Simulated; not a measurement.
# Run report: Ca2Nb2O7, field-gradient calculation (part 2 of 2)

Ca2Nb2O7 (Fd-3m, 22 atoms in the cell); DFT, PBE, plane waves, PAW, spin-polarised; cutoff 420 eV, 4×4×4 k-mesh, Fermi–Dirac smearing of 0.02 eV, collinear spins. The structure derives from a Materials Project entry. Some settings of this run were made unusual or wrong on purpose.

Geometry of the input (Å; fractional positions):
```
0.0000  5.2917  5.2917
5.2917  0.0000  5.2917
5.2917  5.2917  0.0000
Ca 0.1250  0.6250  0.1250
Ca 0.1250  0.1250  0.6250
Ca 0.6250  0.1250  0.1250
Ca 0.1250  0.1250  0.1250
Nb 0.6250  0.1250  0.6250
Nb 0.6250  0.6250  0.1250
Nb 0.1250  0.6250  0.6250
Nb 0.6250  0.6250  0.6250
O  0.0000  0.0000  0.0000
O  0.2500  0.2500  0.2500
O  0.3074  0.3074  0.6926
O  0.5574  0.5574  0.9426
O  0.6926  0.3074  0.6926
O  0.6926  0.3074  0.3074
O  0.3074  0.6926  0.6926
O  0.3074  0.6926  0.3074
O  0.6926  0.6926  0.3074
O  0.9426  0.5574  0.5574
O  0.5574  0.9426  0.9426
O  0.9426  0.9426  0.5574
O  0.9426  0.5574  0.9426
O  0.5574  0.9426  0.5574
```

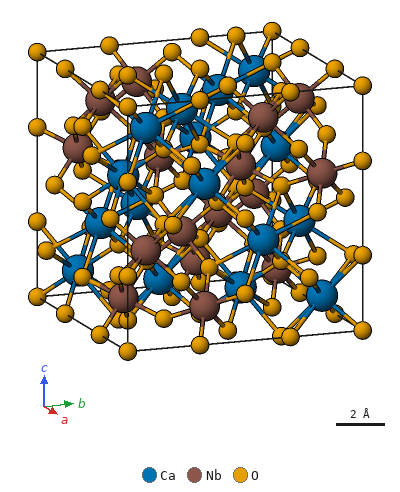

Fig. 1: The structure as given in the input (ball-and-stick view of the cell 4 times as large as that of the calculation, set on its symmetry axes, seen slightly off an axis; bonded neighbours outside the cell are drawn too).

**Output, continued**
```
--- PAW observables at the nuclei: V_zz in 10²¹ V/m², potentials from the cell's mean, atoms counted from 1 ---
  atom   1  Ca V_zz =    -8.470398   η = 0.0000   by run symmetry: allowed   C_q = +8.3564 MHz
            electrostatic potential = -2216.939033 V   contact ρ = 41252.294725 e/Å³   contact ρ_s (e/Å³): all electrons +0.000000, valence +0.000000
  atom   2  Ca V_zz =    -8.470398   η = 0.0000   by run symmetry: allowed   C_q = +8.3564 MHz
            electrostatic potential = -2216.939033 V   contact ρ = 41252.294725 e/Å³   contact ρ_s (e/Å³): all electrons +0.000000, valence +0.000000
  atom   3  Ca V_zz =    -8.470398   η = 0.0000   by run symmetry: allowed   C_q = +8.3564 MHz
            electrostatic potential = -2216.939033 V   contact ρ = 41252.294725 e/Å³   contact ρ_s (e/Å³): all electrons +0.000000, valence +0.000000
  atom   4  Ca V_zz =    -8.470398   η = 0.0000   by run symmetry: allowed   C_q = +8.3564 MHz
            electrostatic potential = -2216.939033 V   contact ρ = 41252.294725 e/Å³   contact ρ_s (e/Å³): all electrons +0.000000, valence +0.000000
  atom   5  Nb V_zz =    +2.296233   η = 0.0000   by run symmetry: allowed   C_q = -17.7673 MHz
            electrostatic potential = -6132.210593 V   contact ρ = 540933.995089 e/Å³   contact ρ_s (e/Å³): all electrons -0.000005, valence -0.000004
  atom   6  Nb V_zz =    +2.296233   η = 0.0000   by run symmetry: allowed   C_q = -17.7673 MHz
            electrostatic potential = -6132.210593 V   contact ρ = 540933.995089 e/Å³   contact ρ_s (e/Å³): all electrons -0.000005, valence -0.000004
  atom   7  Nb V_zz =    +2.296233   η = 0.0000   by run symmetry: allowed   C_q = -17.7673 MHz
            electrostatic potential = -6132.210593 V   contact ρ = 540933.995089 e/Å³   contact ρ_s (e/Å³): all electrons -0.000005, valence -0.000004
  atom   8  Nb V_zz =    +2.296233   η = 0.0000   by run symmetry: allowed   C_q = -17.7673 MHz
            electrostatic potential = -6132.210593 V   contact ρ = 540933.995089 e/Å³   contact ρ_s (e/Å³): all electrons -0.000005, valence -0.000004
  atom   9  O  V_zz =    -0.000000   η = 0.0000   by run symmetry: forbidden   C_q = +0.0000 MHz
            electrostatic potential = -626.095773 V   contact ρ = 2156.992818 e/Å³   contact ρ_s (e/Å³): all electrons +0.000002, valence +0.000002
  atom  10  O  V_zz =    -0.000000   η = 0.0000   by run symmetry: forbidden   C_q = +0.0000 MHz
            electrostatic potential = -626.095773 V   contact ρ = 2156.992818 e/Å³   contact ρ_s (e/Å³): all electrons +0.000002, valence +0.000002
  atom  11  O  V_zz =    +0.677674   η = 0.5268   by run symmetry: allowed   C_q = -0.4192 MHz
            electrostatic potential = -623.676750 V   contact ρ = 2157.493536 e/Å³   contact ρ_s (e/Å³): all electrons +0.000001, valence +0.000001
  atom  12  O  V_zz =    +0.677674   η = 0.5268   by run symmetry: allowed   C_q = -0.4192 MHz
            electrostatic potential = -623.676750 V   contact ρ = 2157.493536 e/Å³   contact ρ_s (e/Å³): all electrons +0.000001, valence +0.000001
  atom  13  O  V_zz =    +0.677674   η = 0.5268   by run symmetry: allowed   C_q = -0.4192 MHz
            electrostatic potential = -623.676750 V   contact ρ = 2157.493536 e/Å³   contact ρ_s (e/Å³): all electrons +0.000001, valence +0.000001
  atom  14  O  V_zz =    +0.677674   η = 0.5268   by run symmetry: allowed   C_q = -0.4192 MHz
            electrostatic potential = -623.676750 V   contact ρ = 2157.493536 e/Å³   contact ρ_s (e/Å³): all electrons +0.000001, valence +0.000001
  atom  15  O  V_zz =    +0.677674   η = 0.5268   by run symmetry: allowed   C_q = -0.4192 MHz
            electrostatic potential = -623.676750 V   contact ρ = 2157.493536 e/Å³   contact ρ_s (e/Å³): all electrons +0.000001, valence +0.000001
  atom  16  O  V_zz =    +0.677674   η = 0.5268   by run symmetry: allowed   C_q = -0.4192 MHz
            electrostatic potential = -623.676750 V   contact ρ = 2157.493536 e/Å³   contact ρ_s (e/Å³): all electrons +0.000001, valence +0.000001
  atom  17  O  V_zz =    +0.677674   η = 0.5268   by run symmetry: allowed   C_q = -0.4192 MHz
            electrostatic potential = -623.676750 V   contact ρ = 2157.493536 e/Å³   contact ρ_s (e/Å³): all electrons +0.000001, valence +0.000001
  atom  18  O  V_zz =    +0.677674   η = 0.5268   by run symmetry: allowed   C_q = -0.4192 MHz
            electrostatic potential = -623.676750 V   contact ρ = 2157.493536 e/Å³   contact ρ_s (e/Å³): all electrons +0.000001, valence +0.000001
  atom  19  O  V_zz =    +0.677674   η = 0.5268   by run symmetry: allowed   C_q = -0.4192 MHz
            electrostatic potential = -623.676750 V   contact ρ = 2157.493536 e/Å³   contact ρ_s (e/Å³): all electrons +0.000001, valence +0.000001
  atom  20  O  V_zz =    +0.677674   η = 0.5268   by run symmetry: allowed   C_q = -0.4192 MHz
            electrostatic potential = -623.676750 V   contact ρ = 2157.493536 e/Å³   contact ρ_s (e/Å³): all electrons +0.000001, valence +0.000001
  atom  21  O  V_zz =    +0.677674   η = 0.5268   by run symmetry: allowed   C_q = -0.4192 MHz
            electrostatic potential = -623.676750 V   contact ρ = 2157.493536 e/Å³   contact ρ_s (e/Å³): all electrons +0.000001, valence +0.000001
  atom  22  O  V_zz =    +0.677674   η = 0.5268   by run symmetry: allowed   C_q = -0.4192 MHz
            electrostatic potential = -623.676750 V   contact ρ = 2157.493536 e/Å³   contact ρ_s (e/Å³): all electrons +0.000001, valence +0.000001
--- Band table (eV; the first three rows and the last of 16) ---
  k-point 0 ↑: bands = ["-47.6030", "-47.5924", "-47.5924", "-47.5924", "-30.0943", "-30.0717", "-30.0717", "-30.0717", "-23.8559", "-23.8172", "-23.8172", "-23.8172", "-23.8033", "-23.8033", "-23.6495", "-23.6495", "-23.6495", "-23.6126", "-23.6126", "-23.6126", "-11.5189", "-11.3151", "-11.3151", "-11.2969", "-11.2969", "-11.2969", "-11.1579", "-11.1579", "-11.1579", "-10.9090", "-10.9090", "-10.9090", "-9.9713", "-9.6232", "-9.6232", "-9.6232", "-9.4643", "-9.4643", "-8.4479", "-8.4127", "-8.4127", "-8.4127", "-8.3985", "-8.3985", "-6.4229", "-5.4756", "2.3037", "2.3037", "2.3037", "2.4387", "2.4387", "2.4387", "2.7323", "2.8112", "2.8112", "2.8112", "4.8537", "4.9369", "4.9369", "5.1165", "5.1165", "5.1165", "5.2026", "5.2026", "5.2026", "5.6236", "5.6236", "5.6236", "5.7627", "5.7627", "5.7627", "5.8503", "5.8503", "5.8503", "6.0852", "6.0852", "6.2602", "6.2602", "6.2602", "6.5698", "6.5698", "6.5698", "7.3191", "7.3191", "7.3191", "8.4559", "8.4559", "8.4559", "9.9654", "9.9654", "10.2365", "10.2365", "10.2365", "10.6388", "10.6388", "10.6388", "11.1772", "12.1303", "12.1303", "12.1303", "13.3375", "13.8322", "13.8322", "14.2683", "14.2683", "14.2683", "14.5923", "14.5923", "14.5923", "14.7478", "14.7478", "15.5532", "15.5532", "15.5532", "15.6401", "15.6401", "15.9245", "15.9245", "15.9245", "15.9808", "16.2950", "16.2950", "16.2950", "16.8820", "16.9806", "16.9806", "16.9806", "17.2390", "17.2390", "17.2390"]
  k-point 1 ↑: bands = ["-47.6019", "-47.5935", "-47.5924", "-47.5924", "-30.0920", "-30.0741", "-30.0717", "-30.0717", "-23.8423", "-23.8113", "-23.8113", "-23.7989", "-23.7851", "-23.7851", "-23.6703", "-23.6703", "-23.6495", "-23.6461", "-23.6170", "-23.6170", "-11.4657", "-11.3230", "-11.3230", "-11.3179", "-11.2841", "-11.2841", "-11.1836", "-11.1836", "-11.1580", "-10.9873", "-10.9114", "-10.9114", "-9.8396", "-9.5368", "-9.5368", "-9.5357", "-9.3568", "-9.3568", "-8.6423", "-8.5819", "-8.5819", "-8.4550", "-8.4297", "-8.4297", "-6.3160", "-5.5694", "2.3067", "2.3798", "2.3798", "2.7009", "2.7009", "2.7840", "2.8781", "2.9760", "3.0458", "3.0458", "4.3474", "4.3474", "4.4627", "4.8141", "4.8141", "4.8779", "5.2127", "5.2155", "5.2155", "5.3850", "5.3850", "5.4522", "5.6421", "5.7811", "5.7811", "5.9504", "5.9504", "5.9881", "6.1484", "6.1484", "6.2310", "6.4240", "6.4240", "6.4949", "6.5102", "6.5102", "7.4147", "7.4147", "7.4527", "8.2269", "8.3807", "8.3807", "10.1757", "10.1757", "10.4185", "10.4185", "10.5106", "10.5889", "10.7859", "10.7859", "11.2322", "11.9796", "11.9796", "12.1514", "13.6903", "14.0002", "14.0002", "14.1684", "14.3819", "14.3819", "14.5814", "14.6106", "14.6106", "14.8692", "14.8692", "15.3718", "15.3718", "15.4779", "15.4779", "15.5677", "15.6732", "15.8941", "15.8941", "15.9949", "15.9949", "16.2364", "16.2890", "16.5057", "16.8050", "16.8050", "16.9226", "16.9226", "16.9667", "17.3733"]
  k-point 2 ↑: bands = ["-47.6003", "-47.5951", "-47.5924", "-47.5924", "-30.0887", "-30.0774", "-30.0717", "-30.0717", "-23.8364", "-23.8101", "-23.8101", "-23.7367", "-23.7317", "-23.7317", "-23.7237", "-23.7237", "-23.7159", "-23.6495", "-23.6192", "-23.6192", "-11.4006", "-11.3338", "-11.3338", "-11.3219", "-11.2460", "-11.2460", "-11.2310", "-11.2310", "-11.1582", "-11.0913", "-10.9136", "-10.9136", "-9.7249", "-9.4794", "-9.4794", "-9.2804", "-9.0154", "-9.0154", "-9.0047", "-8.9625", "-8.9625", "-8.4816", "-8.4551", "-8.4551", "-6.1717", "-5.7011", "2.3097", "2.3860", "2.3860", "2.8154", "3.2554", "3.3457", "3.3457", "3.5184", "3.5184", "3.7678", "3.8578", "3.8578", "3.8806", "3.8806", "4.0999", "4.1466", "5.2315", "5.2315", "5.2590", "5.2957", "5.3450", "5.3750", "5.3750", "5.6310", "5.6310", "5.7277", "5.7547", "5.7547", "6.2990", "6.2990", "6.4420", "6.5955", "6.5955", "6.6497", "6.6497", "6.6848", "7.4997", "7.4997", "7.7209", "7.8746", "8.3008", "8.3008", "10.2583", "10.2583", "10.3773", "10.5812", "10.5812", "11.0197", "11.0766", "11.0766", "11.1550", "11.7326", "11.7326", "12.1536", "14.0022", "14.0886", "14.2804", "14.2804", "14.4977", "14.4977", "14.7169", "14.7169", "14.8360", "14.9409", "14.9409", "15.2820", "15.2820", "15.4863", "15.5155", "15.5155", "15.5368", "15.5368", "15.5826", "15.7696", "15.9289", "15.9289", "16.1070", "16.1070", "16.2831", "16.7178", "16.9158", "16.9158", "17.0454", "17.3531"]
  k-point 7 ↓: bands = ["-47.5977", "-47.5977", "-47.5924", "-47.5924", "-30.0831", "-30.0831", "-30.0717", "-30.0717", "-23.7970", "-23.7970", "-23.7868", "-23.7868", "-23.7285", "-23.7285", "-23.7274", "-23.7274", "-23.6723", "-23.6723", "-23.6430", "-23.6430", "-11.3497", "-11.3497", "-11.3056", "-11.3056", "-11.2392", "-11.2392", "-11.2354", "-11.2354", "-11.1887", "-11.1887", "-10.9194", "-10.9194", "-9.4592", "-9.4592", "-9.3049", "-9.3049", "-9.0541", "-9.0541", "-9.0122", "-9.0122", "-8.6918", "-8.6918", "-8.6495", "-8.6495", "-5.9322", "-5.9322", "2.6247", "2.6247", "2.7672", "2.7672", "3.3416", "3.3416", "3.4251", "3.4251", "3.6879", "3.6879", "3.7802", "3.7802", "3.9920", "3.9920", "4.2880", "4.2880", "4.7536", "4.7536", "4.9528", "4.9528", "4.9578", "4.9578", "5.0938", "5.0938", "6.0075", "6.0075", "6.1867", "6.1867", "6.2684", "6.2684", "6.4111", "6.4111", "6.5809", "6.5809", "6.7883", "6.7883", "7.5400", "7.5400", "7.8701", "7.8701", "8.1862", "8.1862", "10.3045", "10.3045", "10.5030", "10.5030", "11.0065", "11.0065", "11.1009", "11.1009", "11.5410", "11.5410", "11.8505", "11.8505", "14.2250", "14.2250", "14.4006", "14.4006", "14.6088", "14.6088", "14.8576", "14.8576", "14.9136", "14.9136", "15.0927", "15.0927", "15.2261", "15.2261", "15.2634", "15.2634", "15.5185", "15.5185", "15.5640", "15.5640", "16.0144", "16.0144", "16.0359", "16.0359", "16.1928", "16.1928", "16.7913", "16.7913", "17.0799", "17.0799"]
--- Löwdin populations: 22 sites ---
  site symbol       q [e]    m [muB]
     0     Ca      8.2792    -0.0000
     1     Ca      8.2792    -0.0000
     2     Ca      8.2792    -0.0000
     3     Ca      8.2792    -0.0000
     4     Nb     11.4787    -0.0000
     5     Nb     11.4787    -0.0000
     6     Nb     11.4787    -0.0000
     7     Nb     11.4787    -0.0000
     8      O      7.3613     0.0000
     9      O      7.3613     0.0000
    10      O      6.7203     0.0000
    11      O      6.7203     0.0000
    12      O      6.7203     0.0000
    13      O      6.7203     0.0000
    14      O      6.7203     0.0000
    15      O      6.7203     0.0000
    16      O      6.7203     0.0000
    17      O      6.7203     0.0000
    18      O      6.7203     0.0000
    19      O      6.7203     0.0000
    20      O      6.7203     0.0000
    21      O      6.7203     0.0000
  spilling = 0.009105 (of n_electrons = 176.000000)
```

**File populations.tsv**
```
# site	symbol	l	j	q_up	q_dn
# orbitals = lowdin
# n_electrons = 176.000000
# spilling = 0.009105
0	Ca	0_3S	-	0.993548	0.993548
0	Ca	0_4S	-	0.151393	0.151393
0	Ca	1_3P	-	2.994650	2.994650
1	Ca	0_3S	-	0.993548	0.993548
1	Ca	0_4S	-	0.151393	0.151393
1	Ca	1_3P	-	2.994650	2.994650
2	Ca	0_3S	-	0.993548	0.993548
2	Ca	0_4S	-	0.151393	0.151393
2	Ca	1_3P	-	2.994650	2.994650
3	Ca	0_3S	-	0.993548	0.993548
3	Ca	0_4S	-	0.151393	0.151393
3	Ca	1_3P	-	2.994650	2.994650
4	Nb	0_4S	-	0.970477	0.970477
4	Nb	0_5S	-	0.221614	0.221614
4	Nb	1_4P	-	2.990597	2.990597
4	Nb	2_4D	-	1.556666	1.556667
5	Nb	0_4S	-	0.970477	0.970477
5	Nb	0_5S	-	0.221614	0.221614
5	Nb	1_4P	-	2.990597	2.990597
5	Nb	2_4D	-	1.556666	1.556667
6	Nb	0_4S	-	0.970477	0.970477
6	Nb	0_5S	-	0.221614	0.221614
6	Nb	1_4P	-	2.990597	2.990597
6	Nb	2_4D	-	1.556666	1.556667
7	Nb	0_4S	-	0.970477	0.970477
7	Nb	0_5S	-	0.221614	0.221614
7	Nb	1_4P	-	2.990597	2.990597
7	Nb	2_4D	-	1.556666	1.556667
8	O	0_2S	-	0.938672	0.938672
8	O	1_2P	-	2.741963	2.741962
9	O	0_2S	-	0.938672	0.938672
9	O	1_2P	-	2.741963	2.741962
10	O	0_2S	-	0.879660	0.879660
10	O	1_2P	-	2.480481	2.480481
11	O	0_2S	-	0.879660	0.879660
11	O	1_2P	-	2.480481	2.480481
12	O	0_2S	-	0.879660	0.879660
12	O	1_2P	-	2.480481	2.480481
13	O	0_2S	-	0.879660	0.879660
13	O	1_2P	-	2.480481	2.480481
14	O	0_2S	-	0.879660	0.879660
14	O	1_2P	-	2.480481	2.480481
15	O	0_2S	-	0.879660	0.879660
15	O	1_2P	-	2.480481	2.480481
16	O	0_2S	-	0.879660	0.879660
16	O	1_2P	-	2.480481	2.480481
17	O	0_2S	-	0.879660	0.879660
17	O	1_2P	-	2.480481	2.480481
18	O	0_2S	-	0.879660	0.879660
18	O	1_2P	-	2.480481	2.480481
19	O	0_2S	-	0.879660	0.879660
19	O	1_2P	-	2.480481	2.480481
20	O	0_2S	-	0.879660	0.879660
20	O	1_2P	-	2.480481	2.480481
21	O	0_2S	-	0.879660	0.879660
21	O	1_2P	-	2.480481	2.480481
```

**What the run reported**

- outcome: converged
- space group (tolerance 0.01 Å): Fd-3m (227)
- electrons treated: 176
- free energy: −33449.7793 eV
- Fermi energy: 9.216 eV
- gap on the k-point mesh: 1.51 eV
- net moment of the cell: 0.00 μB
- integrated absolute moment: 0.00 μB
- pressure: −3.90 GPa
- field gradient V_zz (10²¹ V/m²): Ca −8.47, Ca −8.47, Ca −8.47, Ca −8.47, Nb 2.30, Nb 2.30, Nb 2.30, Nb 2.30 (the first 8 of 22 sites)
- largest force (length of the vector): 0.288 eV/Å
- hardware: 1 thread of Intel Xeon (Granite Rapids), 192 GiB of memory available, shared host
- wall time: 57 s
- peak memory: 1.1 GiB

**Remarks**

A setting was made wrong on purpose: a spin that needn't suit the system (`magnetization`). It hardly changed the energy here: the run converged to that of the sound run within 1 meV per atom. The program warns: the field gradients leave out spin–orbit coupling; starting moments were lost or changed.
